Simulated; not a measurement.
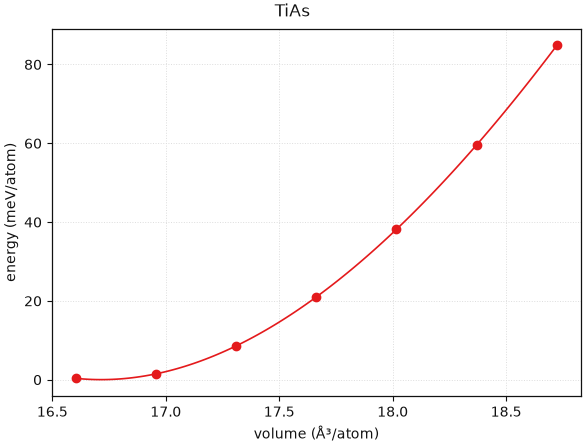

The figure shows the energy against volume for TiAs, space group P6_3/mmc (No. 194).

Starting cell:
```cif
data_structure
_symmetry_space_group_name_H-M 'P 1'
_symmetry_Int_Tables_number 1
_cell_length_a 3.6802
_cell_length_b 3.6802
_cell_length_c 6.0237
_cell_angle_alpha 90.000
_cell_angle_beta 90.000
_cell_angle_gamma 120.000
_cell_volume 70.65
loop_
_atom_site_label
_atom_site_type_symbol
_atom_site_fract_x
_atom_site_fract_y
_atom_site_fract_z
_atom_site_occupancy
As1 As 0.33333 0.66667 0.25000 1
As2 As 0.66667 0.33333 0.75000 1
Ti1 Ti 0.00000 0.00000 0.00000 1
Ti2 Ti 0.00000 0.00000 0.50000 1
```

Calculation: plane-wave DFT, no spin polarisation; energies at scaled volumes of the given cell, shape and fractions fixed, counted from the fit's minimum, third-order Birch-Murnaghan fit. Level: LDA.

k mesh 8×8×5; occupations Fermi–Dirac; smearing width 0.05 eV; potentials built-in PAW; wave cutoff 420 eV; density cutoff 1680 eV.

This calculation gives: equilibrium volume 16.71 Å³/atom and bulk modulus 138 GPa.

Now the level changes from LDA to PBEsol. Predict the effect.

The equilibrium volume rises from 16.71 to 17.16 Å³/atom (+2.7 %) and the bulk modulus falls from 138 to 130 GPa (−5.8 %).

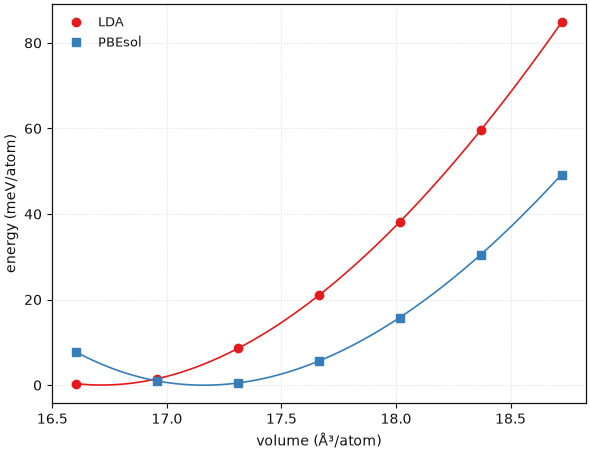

The two results together.

For both, limits of the calculation: the atomic fractions, and in a volume scan the shape, are frozen while scaling, which makes layered, chain and framework solids too stiff.

V0 and the bulk modulus come from third-order Birch–Murnaghan fits.

Wall-clock times with 4 atoms in the input: LDA single point (7 runs), 2.1 to 3.2 s each; PBEsol single point (7 runs), 2 to 3.9 s each; LDA equation of state, 18 s; PBEsol equation of state, 22 s. They ran on 2 threads of Arm Neoverse V1 or Intel Xeon at 2.7 GHz. The times give a sense of scale, and aren't a controlled comparison. The hosts were shared with other jobs. The program was a development build.
